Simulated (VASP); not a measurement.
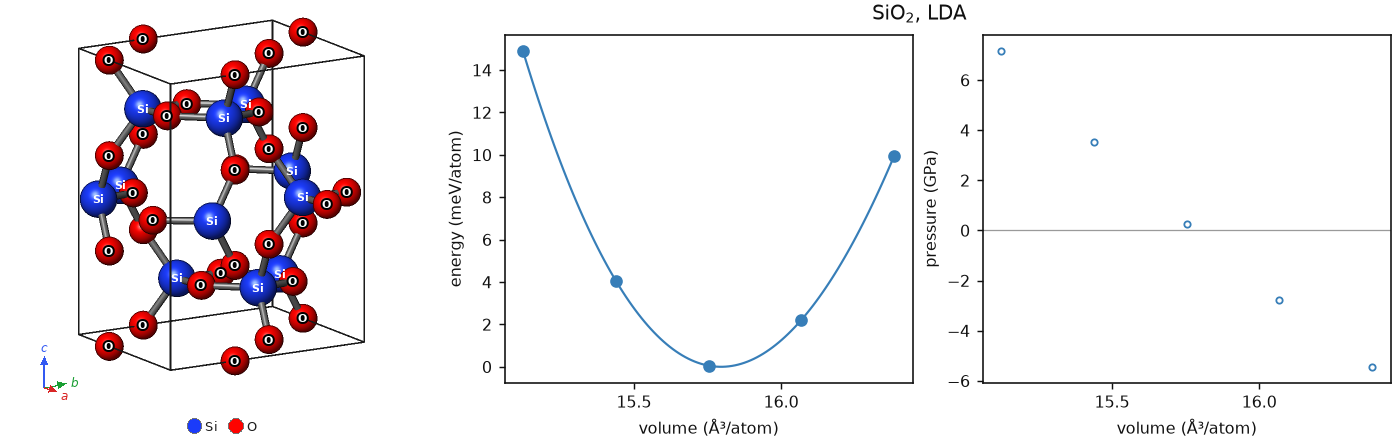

How it was computed, with VASP 6.6.1: plane-wave DFT, no spin polarisation; energies at scaled volumes of the given cell, shape and fractions fixed, counted from the fit's minimum, third-order Birch-Murnaghan fit. Level: LDA.

- k mesh: 4×4×4
- occupations: Gaussian
- smearing width: 0.02 eV
- potentials: VASP PAW LDA potentials, recommended
- wave cutoff: 520 eV

Cell as given: a = 5.264 Å, b = 5.264 Å, c = 5.264 Å, α = 97.50°, β = 97.50°, γ = 97.50°; 9 atoms.

Energy and pressure against volume for SiO₂, space group R32 (No. 155). The conventional cell is drawn beside the plot.

A third-order Birch–Murnaghan fit gives V0 = 15.80 Å³/atom, B0 = 155 GPa and B′ = 4.0. The energy is 14.90 meV/atom at volume 15.12 Å³/atom and 9.94 meV/atom at 16.38 Å³/atom; the lowest computed point is at volume 15.75 Å³/atom (0.06 meV/atom), and no other minimum shows. The pressure falls from 7.16 GPa at volume 15.12 Å³/atom to −5.44 GPa at 16.38 Å³/atom, and changes sign near 15.78 Å³/atom.

Limits of the calculation: the atomic fractions, and in a volume scan the shape, are frozen while scaling, which makes layered, chain and framework solids too stiff.

Cost: 6 timed runs behind this (LDA equation of state; inputs of 9 atoms) needed 17 to 98 s of wall time each (median 20 s), on 4 MPI ranks of Intel Xeon Platinum 8488C (Sapphire Rapids). Launch command: `mpirun -np 4 vasp_std > vasp.out`. The hosts were shared with other jobs.
